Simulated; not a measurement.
## LiHC2O4: single-point calculation

System: LiHC2O4 (P1, 8 atoms in the cell).
Method: DFT PBE+D3(BJ), scalar-relativistic, plane waves, PAW, no spin polarisation.

The structure derives from a Materials Project entry. It belongs to a series of runs on one base structure; here: 1 of 1 H2O taken out, nothing relaxed. Figures and captions count atoms from 1; the log counts them from 0 in places.

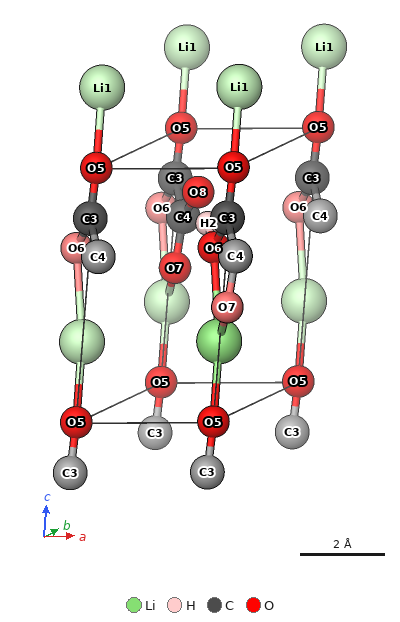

Fig. 1: The input geometry (ball-and-stick view of the cell of the calculation, seen slightly off an axis; neighbours outside the cell are drawn fainter; atoms are numbered from 1 in the order of the input).

Key numbers:

```csv
quantity,value
outcome,converged
space group (tolerance 0.01 Å),P1 (1)
electrons treated,36
free energy,−2992.7272 eV
Fermi energy,1.879 eV
gap on the k-point mesh,3.20 eV
pressure,−1.46 GPa
largest force (length of the vector),0.747 eV/Å
hardware,"2 threads of Arm Neoverse V2, 24 GiB of memory available, shared host"
wall time,5.4 s (CPU time 11 s)
peak memory,0.38 GiB
```

Input file:
```yaml
crystal:
  lattice:
    - [3.410143933, -0.0963248621, 0.0252717057]
    - [0.9182725743, 4.9827431594, 0.0373887215]
    - [0.5265602033, 1.0782491792, 6.0056906185]
  atoms:
    - { symbol: Li, position: [0.9184969064, 0.1313469, 0.2995653473] }
    - { symbol: H, position: [0.6390463311, 0.3462377075, 0.72954048] }
    - { symbol: C, position: [0.9907778847, 0.9919261362, 0.8065284693] }
    - { symbol: C, position: [0.2103567527, 0.7582751696, 0.6924295935] }
    - { symbol: O, position: [0.0055794773, 0.9923427956, 0.0050771315] }
    - { symbol: O, position: [0.7959537028, 0.1808509443, 0.6604485611] }
    - { symbol: O, position: [0.1697535818, 0.7760721701, 0.4888845759] }
    - { symbol: O, position: [0.4182098167, 0.5691477042, 0.8181915686] }
basis:
  ecutwfc: 420
kpoints:
  mp_grid: { grid: [6, 4, 4] }
hamiltonian:
  xc: pbe
  dispersion: d3bj
scf:
  occupations: { method: gaussian, width: 0.02 }
output:
  forces: true
  stress: true
  eigenvalues: true
```

Launch command:
```bash
dft run input.yaml --threads 2 --pin off --max-ram 5120MiB --backend cpu --events-out ev --progress --plain --runs-dir out
```

Log:
```
Engine: dft, aarch64-unknown-linux-gnu
Pseudopotentials: kind: paw
Pseudopotential: Li, paw, valence charge 3, recommended cutoff 420 eV (normal), Li.paw
Pseudopotential: H, paw, valence charge 1, recommended cutoff 420 eV (normal), H.paw
Pseudopotential: C, paw, valence charge 4, recommended cutoff 420 eV (normal), C.paw
Pseudopotential: O, paw, valence charge 6, recommended cutoff 420 eV (normal), O.paw
Functional definition: PBE
  parameter kappa = 0.804
  parameter beta = 0.06672455060314922
  exchange = pbe_x(kappa = kappa, mu = beta*pi^2/3)
  correlation = pbe_c(beta = beta)
Crystal: 8 atoms, lattice volume = 102.398 Å³
Basis set: ecut = 420 eV, 2005 PW (Γ), exchange–correlation on 48×72×90 points (8 copies of the dense FFT grid, shifted against one another)
Bands: 26, of which v1, the nominal top of the filled ones, is band 18 counted from 1 (17 counted from 0)
Symmetry: 1 space group operations
Space group: P1 (ITA 1), of the structure as read, at distance tolerance 4.7e-5 Å
k-points: 52 of 96 (time reversal used)
Non-local potential: Li, projectors of the file, l = 0: 3, l = 1: 2, l = 2: 1
Non-local potential: H, projectors of the file, l = 0: 2, l = 1: 1
Non-local potential: C, projectors of the file, l = 0: 2, l = 1: 2, l = 2: 1
Non-local potential: O, projectors of the file, l = 0: 2, l = 1: 2, l = 2: 1
PAW form: soft (Blöchl's): semilocal exchange-correlation on the pseudo side does not see the compensation charge
PAW one-centre angular grid: Li, 110 points (default); XC on 64 Gauss nodes
PAW one-centre angular grid: H, 110 points (default); XC on 64 Gauss nodes
PAW one-centre angular grid: C, 110 points (default); XC on 64 Gauss nodes
PAW one-centre angular grid: O, 110 points (default); XC on 64 Gauss nodes
Initial density: superposition of atomic densities (neutral atoms: chi_scale 0, normalization atom), corrected by the library's trained network
Initial wavefunctions: pseudopotential atomic-orbital guess
Functional: x = pbe(κ = 0.804, μ = 0.2195149727645171), c = pbe(β = 0.06672455060314922)
SCF iter   1: F=—  HF=-2992.727774 eV  |F-HF|=—  |Δ(HF+E_count)|=         —  Δρ=3.94e-3  dr2=1.21e-2  ethr=1.77e-3  ⟨swp⟩=6.4  Hψ=6774  notcnv=0  defer=3
preconditioner: auto → Resta (q_TF=auto, 2.292 Å⁻¹)  ε∞=2.7  [insulator: Δε(μ)=3.204 eV  Ē_g=16.385 eV  σ=0.020 eV  W_gap=1.00  n_scr=22 (ndim 8)  ℏωp=21.4 eV  f_vac=0.264  D(μ)=0.00/eV (n_scr^D=0)  ε∞_Penn≈2.7]
SCF iter   2: F=—  HF=-2992.726938 eV  |F-HF|=—  |Δ(HF+E_count)|=   8.36e-4  Δρ=2.05e-3  dr2=2.65e-3  ethr=3.35e-5  ⟨swp⟩=2.0  Hψ=2582  notcnv=0  defer=170
SCF iter   3: F=—  HF=-2992.727226 eV  |F-HF|=—  |Δ(HF+E_count)|=   2.88e-4  Δρ=8.25e-4  dr2=7.59e-4  ethr=7.35e-6  ⟨swp⟩=2.0  Hψ=2104  notcnv=0  defer=118
automatic band count: iteration 3 solves 25 bands in place of 26: the levels show a gap, and the empty bands left out lie too high to hold charge; the band table lists the bands solved (type scf.n_extra_bands for more)
SCF iter   4: F=—  HF=-2992.727243 eV  |F-HF|=—  |Δ(HF+E_count)|=   1.69e-5  Δρ=2.30e-4  dr2=5.94e-5  ethr=2.11e-6  ⟨swp⟩=2.0  Hψ=2094  notcnv=0  defer=118
SCF iter   5: F=—  HF=-2992.727225 eV  |F-HF|=—  |Δ(HF+E_count)|=   1.78e-5  Δρ=1.59e-4  dr2=2.38e-5  ethr=1.65e-7  ⟨swp⟩=2.0  Hψ=2137  notcnv=0  defer=118
SCF iter   6: F=—  HF=-2992.727226 eV  |F-HF|=—  |Δ(HF+E_count)|=   8.42e-7  Δρ=6.17e-5  dr2=3.05e-6  ethr=6.60e-8  ⟨swp⟩=2.0  Hψ=1954  notcnv=0  defer=118
SCF iter   7: F=—  HF=-2992.727227 eV  |F-HF|=—  |Δ(HF+E_count)|=   1.10e-6  Δρ=1.41e-5  dr2=2.14e-7  ethr=8.49e-9  ⟨swp⟩=2.0  Hψ=1754  notcnv=0  defer=118
SCF iter   8: F=-2992.727227 eV  HF=-2992.727227 eV  |F-HF|=2.02e-8  |Δ(HF+E_count)|=   1.58e-7  Δρ=9.28e-6  dr2=7.64e-8  ethr=2.78e-10  ⟨swp⟩=10.6  Hψ=6515  notcnv=0
SCF 1 converged in 8 iterations: F = -2992.727227 eV  dr2 = 7.64e-8
  greatest PAW one-centre occupation: 1.000 electrons in one spin orbital (limit 2), on the Li atom at site 0 (counted from 0), in its partial waves of l = 0
```

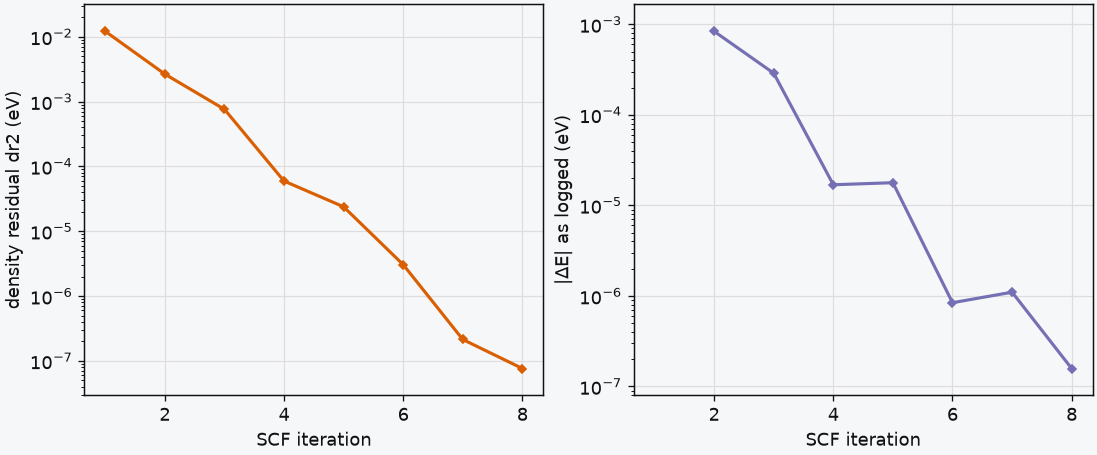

Fig. 2: Convergence of the self-consistent field: density residual dr2 and size of the energy change against the SCF iteration. The residual falls at every step.

```
SCF converged after 8 iterations
Free energy (F): -2992.727227 eV
Harris-Foulkes:  -2992.727227 eV  (|F-HF|=2.02e-8)
Internal energy: -2992.727227 eV  (E = F + TS)
E sigma→0 (E₀):  -2992.727227 eV
Fermi energy:    1.879155 eV
--- Per-component energies (eV) ---
  E_band       = -354.132540
  E_kinetic    = 913.774192
  E_local      = -3062.310669  (includes V_loc(G=0)·N_el)
  E_nonlocal   = 215.818011
  E_hartree    = 1132.398382
  E_xc         = -406.670006
  E_vxc        = -515.151472  (∫ρ·V_xc dr)
  E_paw        = -853.516035  (= ΣΔE_a)
  E_vpaw       = -171.066686  (= ΣTr[D̂ρ^β])
  E_aug_tail   = 0.008882  (compensation charges beyond the density's cutoff)
  E_ewald      = -931.624811
  E_disp       = -0.605173  (pairwise vdW)
  E_smearing   = -0.000000  (= −TS)
  E_closure    = -0.000000  (closes the sum)
  Σ components = -2992.727227   (vs F -2992.727227, Δ=0.00e0)
--- Forces (eV/Å), atoms counted from 1 ---
  atom   1  Li     0.03892242    -0.72939908     0.15597017
  atom   2  H     -0.20193410     0.54409367     0.09334270
  atom   3  C      0.10819526    -0.34149700    -0.10399340
  atom   4  C      0.30734464    -0.50754192     0.24265571
  atom   5  O     -0.08119787     0.49982929     0.40879196
  atom   6  O     -0.05574906     0.04984768    -0.41813019
  atom   7  O     -0.00044210     0.39924201    -0.49693549
  atom   8  O     -0.11517728     0.08540097     0.11814338
  max |Σ_I F_I| component: 1.55e-4 eV/Å
--- Stress (GPa, compression-positive) ---
        1.125896      -0.116194      -0.139445
       -0.116196      -1.923823       0.353480
       -0.139448       0.353484      -3.586562
  P = ⅓ Tr σ = -1.4615 GPa (-14.615 kbar)
--- Band table (eV; the first three rows and the last of 52) ---
  k-point 0: bands = ["-44.5558", "-21.8497", "-20.2165", "-19.4638", "-18.1944", "-11.0597", "-7.0987", "-6.4081", "-5.7463", "-5.0598", "-4.6939", "-3.5043", "-3.4837", "-1.8430", "-1.5607", "-0.8708", "-0.7376", "-0.0212", "3.5953", "5.2003", "7.2901", "9.0016", "9.3177", "10.3930", "10.5372"]
  k-point 1: bands = ["-44.5558", "-21.8485", "-20.2220", "-19.4616", "-18.1918", "-11.0482", "-7.1141", "-6.4546", "-5.6905", "-5.1346", "-4.6866", "-3.5061", "-3.3883", "-1.8487", "-1.5585", "-0.9160", "-0.7370", "-0.0052", "3.6171", "5.3590", "7.2409", "7.9364", "9.5772", "10.7876", "11.0925"]
  k-point 2: bands = ["-44.5558", "-21.8474", "-20.2274", "-19.4595", "-18.1891", "-11.0366", "-7.1308", "-6.4970", "-5.6260", "-5.2149", "-4.6799", "-3.5089", "-3.2970", "-1.8537", "-1.5523", "-0.9671", "-0.7381", "0.0130", "3.6395", "5.5716", "7.1743", "7.3635", "9.3453", "11.3272", "11.9191"]
  k-point 51: bands = ["-44.5544", "-21.6647", "-20.1596", "-19.4505", "-18.1965", "-11.0437", "-7.1689", "-6.4157", "-6.2330", "-5.6200", "-5.0895", "-3.8124", "-3.3148", "-2.1020", "-1.6446", "-0.9206", "-0.8041", "0.0315", "3.7748", "6.6408", "7.5463", "8.5050", "10.3503", "10.9124", "11.3742"]
```

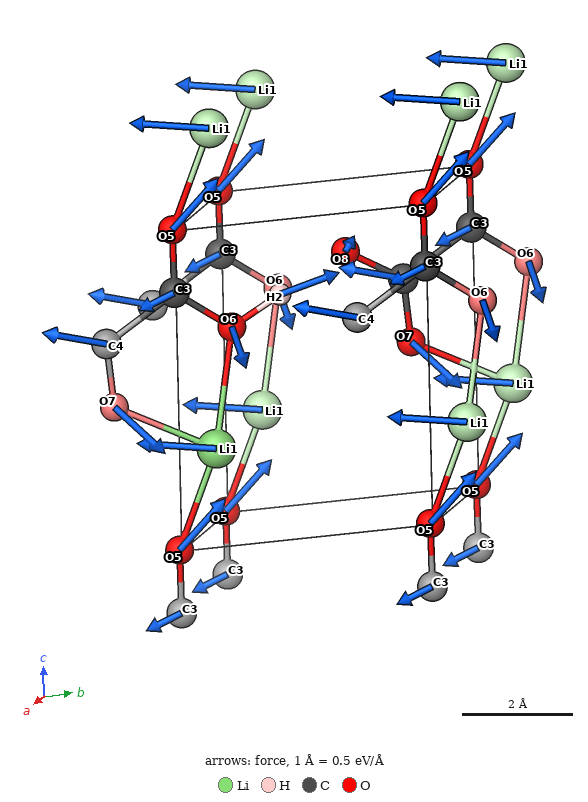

Fig. 3: Forces on the atoms as blue arrows (ball-and-stick view of the cell of the calculation, seen slightly off an axis; neighbours outside the cell are drawn fainter; atoms are numbered from 1 in the order of the input). The largest act on Li1 (0.75 eV/Å); O5 (0.65 eV/Å); C4 (0.64 eV/Å); O7 (0.64 eV/Å), among others. The geometry is not a stationary point of this energy.

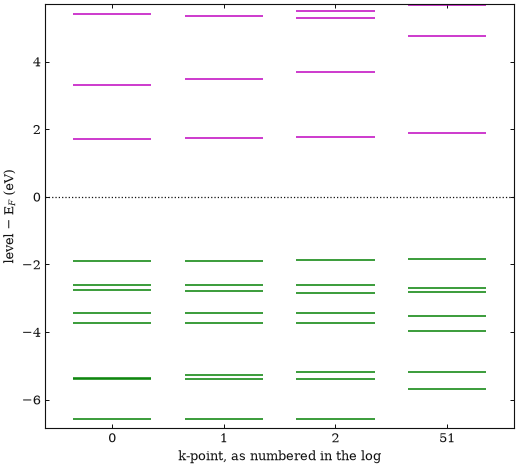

Fig. 4: Kohn–Sham levels near the Fermi level (dotted) at the few k-points that the log prints; levels within 0.02 eV of each other stand side by side. Among these points the highest filled and lowest empty levels are 3.56 eV apart; the gap on the full mesh, 3.20 eV, has an edge at a point that isn't printed.
